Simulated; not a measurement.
Sn

```
Sn
1.0
     3.78930    0.00000    0.00000
     0.00000    3.78930    0.00000
     0.00000    0.00000    3.78930
Sn
2
Direct
  0.00000 0.00000 0.00000
  0.50000 0.50000 0.50000
```

Space group Im-3m; a cell that goes back to a database of computed crystals (as listed there, or changed since), not necessarily the ambient phase.

These are results of Kohn-Sham DFT of a periodic cell, PBE, built-in PAW, not measurements.

Question: What can the converged valence pseudo-density and electron localisation function tell about the bonding?

Answer: Sn–Sn (3.28 Å): ρ at the midpoint is about 0.16 e/Å³; the ELF is about 0.35 at the midpoint.

Question: Does the calculation make it a metal, or give it a gap?

Answer: It is metallic or semimetallic at this level of theory: no gap opens.

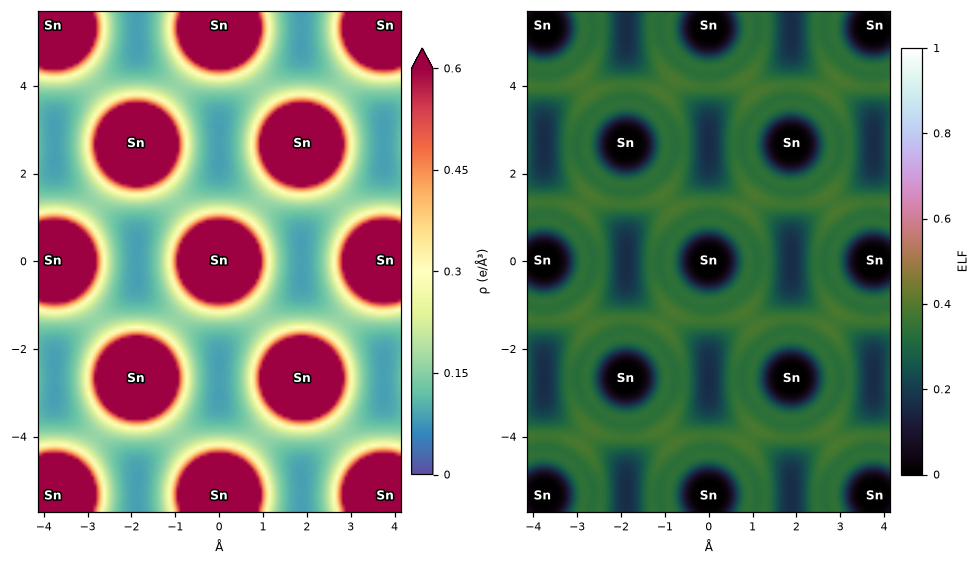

Computed valence pseudo-density and electron localisation function on the (011) plane of the conventional cell, in this order. 

Run time: the PBE single point behind this needed 0.7 s on 2 threads of Arm Neoverse V2, with a peak memory of 0.27 GiB. The host was shared, so the time is rough. The program was a development build.
